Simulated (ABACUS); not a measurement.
# Band-structure run of Ag2S (part 1 of 2)

The run: band-structure run of Ag2S (Fm-3m, 3 atoms in the cell). Method and program: Kohn-Sham DFT of a periodic cell, PBEsol, PseudoDojo NC SR 0.5 PBE standard, no spin polarisation (ABACUS 3.10.1).

The structure derives from a Materials Project entry. It belongs to a series of runs on one base structure; here: bands on the converged density.

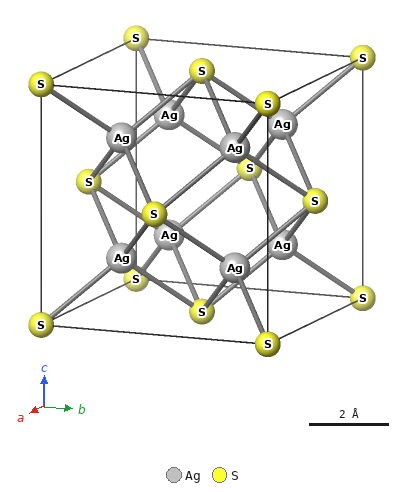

Fig. 1: The structure (ball-and-stick view of the cell 4 times as large as that of the calculation, set on its symmetry axes, seen slightly off an axis). Near neighbours in the crystal (not all of them lie inside the picture): Ag has 4 S at 2.71 Å; S has 8 Ag at 2.71 Å.

### Input file
```
INPUT_PARAMETERS
suffix              Ag2S
calculation         nscf
basis_type          pw
pseudo_dir          ./
symmetry            -1
dft_functional      pbesol
ecutwfc             82.0
pseudo_rcut         10
nspin               1
nbands              33
ks_solver           dav
smearing_method     fd
smearing_sigma      0.00367493
scf_thr             1e-08
scf_nmax            100
mixing_type         broyden
mixing_beta         0.7
init_chg            file
pw_diag_thr         1e-07
out_band            1
kpar                4
```

### File STRU
```
ATOMIC_SPECIES
Ag 107.8682 Ag.upf
S 32.0600 S.upf

LATTICE_CONSTANT
1.8897261246

LATTICE_VECTORS
0.0000000000 3.1239880000 3.1239880000
3.1239880000 0.0000000000 3.1239880000
3.1239880000 3.1239880000 0.0000000000

ATOMIC_POSITIONS
Direct

Ag
0.0
2
0.2500000000 0.2500000000 0.2500000000 1 1 1
0.7500000000 0.7500000000 0.7500000000 1 1 1

S
0.0
1
0.0000000000 0.0000000000 0.0000000000 1 1 1
```

### File KPT
```
K_POINTS
12
Line
0.00000000 0.00000000 0.00000000 10 // G
0.50000000 0.00000000 0.50000000 10 // X
0.50000000 0.25000000 0.75000000 10 // W
0.37500000 0.37500000 0.75000000 10 // K
0.00000000 0.00000000 0.00000000 10 // G
0.50000000 0.50000000 0.50000000 10 // L
0.62500000 0.25000000 0.62500000 10 // U
0.50000000 0.25000000 0.75000000 10 // W
0.50000000 0.50000000 0.50000000 10 // L
0.37500000 0.37500000 0.75000000 1 // K
0.62500000 0.25000000 0.62500000 10 // U
0.50000000 0.00000000 0.50000000 1 // X
```

Launch command:
```bash
OMP_NUM_THREADS=1 mpirun -np 4 abacus > log
```

### The program's output
```
ABACUS v3.10.1

               Atomic-orbital Based Ab-initio Computation at UStc

 ------------------------------------------------------------------------------------

 READING GENERAL INFORMATION
                           global_out_dir = OUT.Ag2S/
                           global_in_card = INPUT
                               pseudo_dir = ./
                              orbital_dir =
                                    DSIZE = 4
                                    GSIZE = 1

 READING UNITCELL INFORMATION
                                    ntype = 2
                  lattice constant (Bohr) = 1.88973
              lattice constant (Angstrom) = 1

 READING ATOM TYPE 1
                               atom label = Ag
                      L=0, number of zeta = 1
                      L=1, number of zeta = 1
                      L=2, number of zeta = 1
             number of atom for this type = 2

 READING ATOM TYPE 2
                               atom label = S
                      L=0, number of zeta = 1
                      L=1, number of zeta = 1
                      L=2, number of zeta = 1
             number of atom for this type = 1

                        TOTAL ATOM NUMBER = 3
DIRECT COORDINATES
    atom                   x                   y                   z     mag                  vx                  vy                  vz
taud_Ag1            0.2500000000        0.2500000000        0.2500000000  0.0000        0.0000000000        0.0000000000        0.0000000000
taud_Ag2            0.7500000000        0.7500000000        0.7500000000  0.0000        0.0000000000        0.0000000000        0.0000000000
taud_S1            0.0000000000        0.0000000000        0.0000000000  0.0000        0.0000000000        0.0000000000        0.0000000000

                          Volume (Bohr^3) = 411.486
                             Volume (A^3) = 60.9758

 Lattice vectors: (Cartesian coordinate: in unit of a_0)
                   +0            +3.12399            +3.12399
             +3.12399                  +0            +3.12399
             +3.12399            +3.12399                  +0
 Reciprocal vectors: (Cartesian coordinate: in unit of 2 pi/a_0)
            -0.160052           +0.160052           +0.160052
            +0.160052           -0.160052           +0.160052
            +0.160052           +0.160052           -0.160052
 The esolver type has been set to : ksdft_pw

                PAO radial cut off (Bohr) = 10

 Read in pseudopotential file is Ag.upf
                     pseudopotential type = NC
          exchange-correlation functional = PBE
                 nonlocal core correction = 1
                        valence electrons = 19
                                     lmax = 2
                           number of zeta = 4
                     number of projectors = 6
                           L of projector = 0
                           L of projector = 0
                           L of projector = 1
                           L of projector = 1
                           L of projector = 2
                           L of projector = 2
 XC functional updated to : pbesol
          exchange-correlation functional = PBESOL
                PAO radial cut off (Bohr) = 10

 Read in pseudopotential file is S.upf
                     pseudopotential type = NC
          exchange-correlation functional = PBE
                 nonlocal core correction = 1
                        valence electrons = 6
                                     lmax = 2
                           number of zeta = 2
                     number of projectors = 6
                           L of projector = 0
                           L of projector = 0
                           L of projector = 1
                           L of projector = 1
                           L of projector = 2
                           L of projector = 2
 XC functional updated to : pbesol
          exchange-correlation functional = PBESOL
     initial pseudo atomic orbital number = 24

 SETUP THE ELECTRONS NUMBER
            electron number of element Ag = 19
      total electron number of element Ag = 38
             electron number of element S = 6
       total electron number of element S = 6
            AUTOSET number of electrons:  = 44
                           occupied bands = 22
                                   NBANDS = 33
                                   NLOCAL = 27

%%%%%%%%%%%%%%%%%%%%%%%%%%%%%%%%%%%%%%%%%%%%%%%%%%%%%%%%%%%%%%%%%%%%%%%%%%%%%%%%%%%%%%%%%%%%%%%%%%%%%%%%%%
 Warning: the number of valence electrons in pseudopotential > 11 for Ag: [Kr] 4d10 5s1
 Pseudopotentials with additional electrons can yield (more) accurate outcomes, but may be less efficient.
 If you're confident that your chosen pseudopotential is appropriate, you can safely ignore this warning.
%%%%%%%%%%%%%%%%%%%%%%%%%%%%%%%%%%%%%%%%%%%%%%%%%%%%%%%%%%%%%%%%%%%%%%%%%%%%%%%%%%%%%%%%%%%%%%%%%%%%%%%%%%

 SETUP THE PLANE WAVE BASIS
 energy cutoff for charge/potential (unit:Ry) = 328
            fft grid for charge/potential = [ 50, 50, 50 ]
                        fft grid division = [ 1, 1, 1 ]
        big fft grid for charge/potential = [ 50, 50, 50 ]
                                     nbxx = 125000
                                     nrxx = 125000

 SETUP PLANE WAVES FOR CHARGE/POTENTIAL
                    number of plane waves = 41151
                         number of sticks = 1573

 PARALLEL PW FOR CHARGE/POTENTIAL
     PROC   COLUMNS(POT)             PW
        1           1573          41151
 --------------- sum -------------------
        1           1573          41151
                            number of |g| = 388
                                  max |g| = 29.6128
                                  min |g| = 0

----------- Double Check Mixing Parameters Begin ------------
mixing_type: broyden
mixing_beta: 0.7
mixing_gg0: 1
mixing_gg0_min: 0.1
mixing_ndim: 8
----------- Double Check Mixing Parameters End ------------

 SETUP K-POINTS
                                    nspin = 1
                                   nkstot = 102
K-POINTS DIRECT COORDINATES
 KPOINTS    DIRECT_X    DIRECT_Y    DIRECT_Z  WEIGHT
       1  0.00000000  0.00000000  0.00000000  1.0000
       2  0.05000000  0.00000000  0.05000000  1.0000
       3  0.10000000  0.00000000  0.10000000  1.0000
       4  0.15000000  0.00000000  0.15000000  1.0000
       5  0.20000000  0.00000000  0.20000000  1.0000
       6  0.25000000  0.00000000  0.25000000  1.0000
       7  0.30000000  0.00000000  0.30000000  1.0000
       8  0.35000000  0.00000000  0.35000000  1.0000
       9  0.40000000  0.00000000  0.40000000  1.0000
      10  0.45000000  0.00000000  0.45000000  1.0000
      11  0.50000000  0.00000000  0.50000000  1.0000
      12  0.50000000  0.02500000  0.52500000  1.0000
      13  0.50000000  0.05000000  0.55000000  1.0000
      14  0.50000000  0.07500000  0.57500000  1.0000
      15  0.50000000  0.10000000  0.60000000  1.0000
      16  0.50000000  0.12500000  0.62500000  1.0000
      17  0.50000000  0.15000000  0.65000000  1.0000
      18  0.50000000  0.17500000  0.67500000  1.0000
      19  0.50000000  0.20000000  0.70000000  1.0000
      20  0.50000000  0.22500000  0.72500000  1.0000
      21  0.50000000  0.25000000  0.75000000  1.0000
      22  0.48750000  0.26250000  0.75000000  1.0000
      23  0.47500000  0.27500000  0.75000000  1.0000
      24  0.46250000  0.28750000  0.75000000  1.0000
      25  0.45000000  0.30000000  0.75000000  1.0000
      26  0.43750000  0.31250000  0.75000000  1.0000
      27  0.42500000  0.32500000  0.75000000  1.0000
      28  0.41250000  0.33750000  0.75000000  1.0000
      29  0.40000000  0.35000000  0.75000000  1.0000
      30  0.38750000  0.36250000  0.75000000  1.0000
[... 72 further k points ...]

           k-point number in this process = 26
       minimum distributed K point number = 25

[... K-POINTS CARTESIAN COORDINATES: 26 rows ...]

[... K-POINTS DIRECT COORDINATES: 26 rows ...]

 SETUP PLANE WAVES FOR WAVE FUNCTIONS
     energy cutoff for wavefunc (unit:Ry) = 82
              fft grid for wave functions = [ 50, 50, 50 ]
                    number of plane waves = 6231
                         number of sticks = 439

 PARALLEL PW FOR WAVE FUNCTIONS
     PROC   COLUMNS(POT)             PW
        1            439           6231
 --------------- sum -------------------
        1            439           6231

 SETUP NONLOCAL PSEUDOPOTENTIALS IN PLANE WAVE BASIS
 Ag non-local projectors:
 projector 1 L=0
 projector 2 L=0
 projector 3 L=1
 projector 4 L=1
 projector 5 L=2
 projector 6 L=2
 S non-local projectors:
 projector 1 L=0
 projector 2 L=0
 projector 3 L=1
 projector 4 L=1
 projector 5 L=2
 projector 6 L=2
      TOTAL NUMBER OF NONLOCAL PROJECTORS = 54

 Init Non-Local PseudoPotential table :
 Init Non-Local-Pseudopotential done.

                                     npwx = 5180

 Make real space PAO into reciprocal space.
       max mesh points in Pseudopotential = 1001
     dq(describe PAO in reciprocal space) = 0.01
                                    max q = 1091

 number of pseudo atomic orbitals for Ag is 4
WARNING: norm of atomic wavefunction # 4 of atomic type Ag is 0.999773, renormalized

 number of pseudo atomic orbitals for S is 2
WARNING: norm of atomic wavefunction # 2 of atomic type S is 0.999996, renormalized

 -------------------------------------------
 NONSELF-CONSISTENT
 -------------------------------------------
                                 init_chg = file
 try to read charge from file
 Read in the charge density: OUT.Ag2S//Ag2S-CHARGE-DENSITY.restart

 PW ALGORITHM --------------- ION=   1  ELEC=   1--------------------------------

 k(1/102) Iter steps (avg)=9 threshold=1e-07

 k(2/102) Iter steps (avg)=9 threshold=1e-07

 k(3/102) Iter steps (avg)=10 threshold=1e-07

 k(4/102) Iter steps (avg)=12 threshold=1e-07

 k(5/102) Iter steps (avg)=12 threshold=1e-07
 k(6/102) Iter steps (avg)=13 threshold=1e-07

 k(7/102) Iter steps (avg)=13 threshold=1e-07

 k(8/102) Iter steps (avg)=15 threshold=1e-07

 k(9/102) Iter steps (avg)=13 threshold=1e-07
 k(10/102) Iter steps (avg)=14 threshold=1e-07
 k(11/102) Iter steps (avg)=15 threshold=1e-07
 k(12/102) Iter steps (avg)=23 threshold=1e-07
 k(13/102) Iter steps (avg)=28 threshold=1e-07
 k(14/102) Iter steps (avg)=30 threshold=1e-07
 k(15/102) Iter steps (avg)=13 threshold=1e-07

 k(16/102) Iter steps (avg)=18 threshold=1e-07

 k(17/102) Iter steps (avg)=18 threshold=1e-07
 k(18/102) Iter steps (avg)=17 threshold=1e-07
 k(19/102) Iter steps (avg)=19 threshold=1e-07
 k(20/102) Iter steps (avg)=15 threshold=1e-07
```
